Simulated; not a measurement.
Cell and atoms:

```cif
data_structure
_symmetry_space_group_name_H-M 'P 1'
_symmetry_Int_Tables_number 1
_cell_length_a 5.0886
_cell_length_b 5.0886
_cell_length_c 5.0886
_cell_angle_alpha 90.000
_cell_angle_beta 90.000
_cell_angle_gamma 90.000
_cell_volume 131.76
loop_
_atom_site_label
_atom_site_type_symbol
_atom_site_fract_x
_atom_site_fract_y
_atom_site_fract_z
_atom_site_occupancy
Hf1 Hf 0.00000 0.00000 0.00000 1
N1 N 0.25000 0.25000 0.25000 1
Hf2 Hf 0.00000 0.50000 0.50000 1
N2 N 0.25000 0.75000 0.75000 1
Hf3 Hf 0.50000 0.00000 0.50000 1
N3 N 0.75000 0.25000 0.75000 1
Hf4 Hf 0.50000 0.50000 0.00000 1
N4 N 0.75000 0.75000 0.25000 1
```

Summarise the structure in words.

The solid is HfN. It belongs to space group F-43m (No. 216) and has a face-centred cubic lattice. The arrangement is known as zinc blende (sphalerite type). In the cell are 4 Hf, 4 N, which makes 4 formula units. Each Hf is bonded to four N in a tetrahedral arrangement at 2.20 Å. The N atoms are each bonded to four Hf in a tetrahedral arrangement at 2.20 Å. Some metal-metal contacts may not be counted. The bonds build a three-dimensional framework.

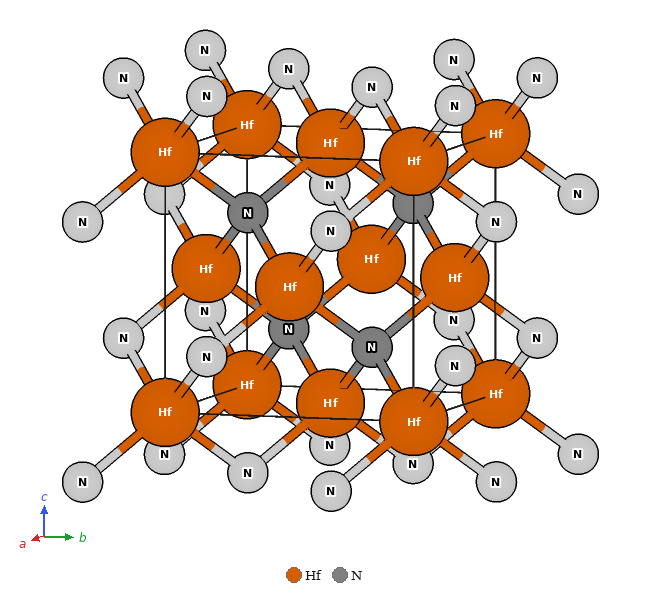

View slightly off an axis, drawn as a ball-and-stick model. The edges of the conventional unit cell are marked. Atoms of adjacent cells appear where they bond to atoms in the box, in fainter colours.

The cell started as a structure listed in the Materials Project. The cell was then strained or its atoms displaced on purpose. It was run through an electronic-structure code as a DFT input.

At this level of theory the cell isn't at rest (stretched, at -16 GPa), so its distances can differ from those at equilibrium, the more so the softer the solid.

Cost: the PBE single point behind this (2 atoms in its input) took 14 s of wall time on one thread (processor not recorded). Command: `dft run input.yaml --threads 1 --pin off --max-ram 1331MiB --backend cpu --events-out ev --progress --plain --runs-dir out`. The program was a development build.
